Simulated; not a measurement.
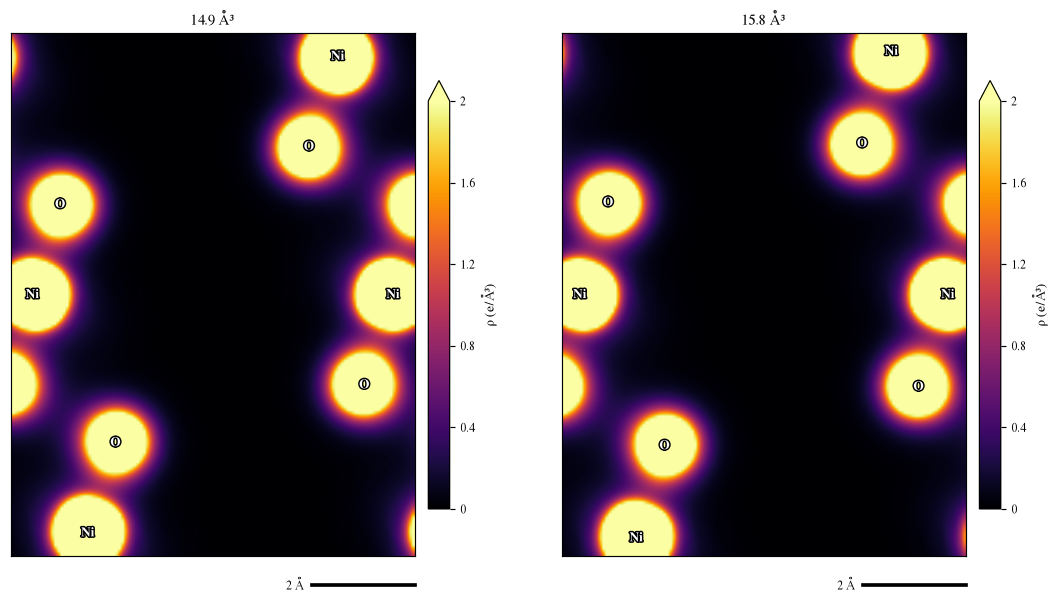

NiO$_{2}$. The valence electron density of cells scaled evenly to different volumes (given per atom above each panel), on the (101̄) plane of each (indices in the axes of the cell below), at one length scale and on one colour scale.

A structure from a database of computed crystals, not necessarily the ambient phase; the program warned that a starting moment wasn't kept; spin-polarised, but the moments vanished.

Level of theory: Kohn-Sham DFT of a periodic cell, PBEsol, built-in PAW.

In a PAW calculation such maps are meaningful between the atoms, not at the nuclei.

The largest cell:

```xyz
3
Lattice="2.8043 0.0000 0.0000 -1.4021 0.8095 6.9743 1.4021 -2.4286 0.0000" Properties=species:S:1:pos:R:3 pbc="T T T"
Ni    0.0000    0.0000    0.0000
O     1.4021   -0.8095    0.9511
O     1.4021   -0.8095    6.0232
```

| volume (Å³/atom) | Ni–O contact in the plane (Å) | ρ at its midpoint (e/Å³) | pressure (GPa) | gap on the mesh (eV) | 
| --- | --- | --- | --- | --- |
| 14.88 | 1.839 | 0.897 | 4.6 | 1.36 | 
| 15.52 | 1.865 | ? | ? | ? | 
| 15.83 | 1.878 | 0.815 | −3.8 | 1.25 | 

What values belong in the row with question marks?

Answer. Over the known rows ln ρ falls by 2.46 per Å of Ni–O distance (the line through the two), which gives 0.841 e/Å³ at 1.865 Å; the calculation gives 0.841 e/Å³. For the pressure, a straight line in volume between the neighbouring rows gives −1.1 GPa; the calculation gives −1.3. For the gap on the mesh, a straight line in volume between the neighbouring rows gives 1.29 eV; the calculation gives 1.29.

Wall times with 3 atoms in the input: PBEsol single point (2 runs), 21 to 24 s each; PBEsol band structure, 34 s. They ran on one thread of Intel Xeon at 2.3 GHz. Launch command: `dft run input.yaml --threads 1 --pin off --max-ram 3584MiB --backend cpu --events-out ev --progress --plain --runs-dir out`. The times give a sense of scale, and aren't a controlled comparison. The hosts were shared, so the times are rough. The program was a development build.
